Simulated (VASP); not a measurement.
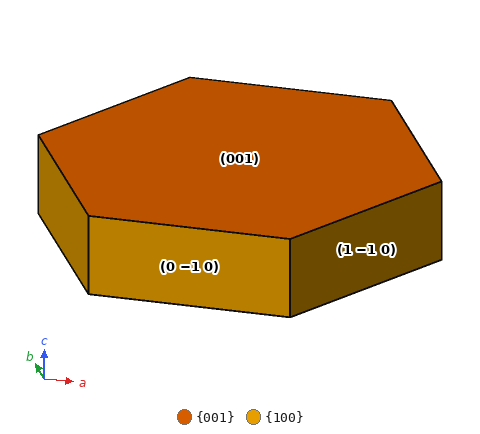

SrMg2, space group P-6m2 (No. 187), a = 4.052 Å, b = 4.052 Å, c = 14.958 Å, α = 90.00°, β = 90.00°, γ = 120.00°. BFDH (Bravais–Friedel–Donnay–Harker) growth shape, computed from the cell and space group alone: each face lies at a distance from the centre proportional to 1/d(hkl), with d taken for the first order that the space group does not extinguish. It ignores bonding, solvent and kinetics. Source: a cell listed in the Materials Project, as set up for an electronic-structure calculation. Forms under 0.4 % of the area are left out. Forms are taken in the Laue class: a face and its opposite count as one form.

Q: Describe the habit.

A: It is plate-like. Widths along a, b and c stand as 1.00 : 1.00 : 0.20.

Q: Which form makes up most of the surface, and how much?

A: {001}, with 2 faces and about 68 % of the area; its spacing is d = 14.958 Å.

Q: List the forms with their spacings and shares.

A:
```csv
form,faces,d (Å),share of area (%)
{001},2,14.958,68.1
{100},6,3.509,31.9
```

The PBE single point behind this (6 atoms in its input) took 87 s of wall time on one MPI rank of Intel Xeon Platinum 8488C (Sapphire Rapids). The command was `mpirun -np 1 vasp_std > vasp.out`. The host was shared with other jobs.
